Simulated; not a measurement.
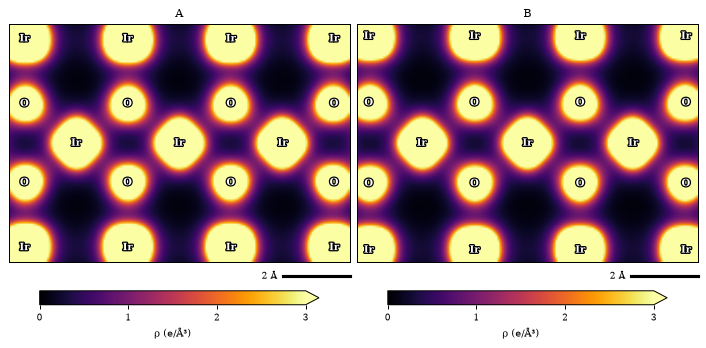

IrO2. The valence pseudo-density of two cells that differ in size, on the (110) plane of each (indices in the axes of the calculation cell), at one length scale and on one colour scale: B has 10.7 Å³ an atom and A 10.0.

Theory: DFT, PBEsol, PAW with the program's default frozen-core files, scalar-relativistic.

**What does the compression do to the bonding and the properties?**

From the larger cell to the smaller, the shortest Ir–O contact goes from 1.99 to 1.94 Å, and the density at its midpoint from 0.91 to 1 e/Å³; the pressure goes from −4.8 to 19 GPa.

Of two timed runs behind this, the shorter needed 3.9 s of wall time and the longer 4.2 s, on 2 threads of Intel Xeon 6975P-C (Granite Rapids). Shared hosts; development build.
